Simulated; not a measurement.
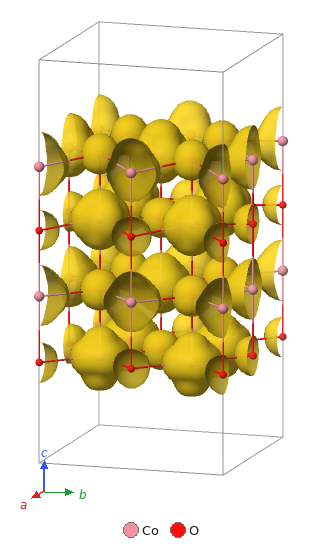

CoO (slab). Isosurface of the spin density (up minus down) at +0.1 e/Å³ (yellow), seen slightly off an axis. Sticks mark near contacts.

Relaxed with some atoms or directions held in place (force components of up to 0.5 eV/Å remain); the SCF solution may not be the lowest one; the program warned that another magnetic order may lie lower; spin-polarised.

All numbers below come from DFT PBE, scalar-relativistic, plane waves, PAW.

In a PAW calculation such maps are meaningful between the atoms, not at the nuclei.

```xyz
8
Lattice="3.0160 0.0000 0.0000 0.0000 3.0160 0.0000 0.0000 0.0000 23.3217" Properties=species:S:1:pos:R:3 pbc="T T T"
Co    1.5080    1.5080    8.5001
O     0.0000    0.0000    8.5001
Co    0.0000    0.0000   10.6072
O     1.5080    1.5080   10.6072
Co    1.5080    1.5080   12.9049
O     0.0000    0.0000   12.7022
Co    0.0000    0.0000   14.7375
O     1.5080    1.5080   14.9462
```

**Describe the spin distribution.**

The largest spin moments sit on Co: +2.5 μB (×4) in one cell of 8 atoms, with smaller moments on other sites: O (up to +0.36 μB): parallel moments (a ferromagnetic arrangement) in this solution. The cell of the calculation (8 atoms) carries 11.8 μB of net spin moment.

A run of the PBE relaxation behind this (8 atoms in its input) took 8.7 min of wall time on 2 threads of Intel Xeon at 2.5 GHz (Skylake/Cascade Lake), with a peak memory of 0.8 GiB. Launch command: `dft run input.yaml --threads 2 --pin off --max-ram 5120MiB --backend cpu --events-out ev --progress --plain --runs-dir out`. The host was shared, and the program was a development build.
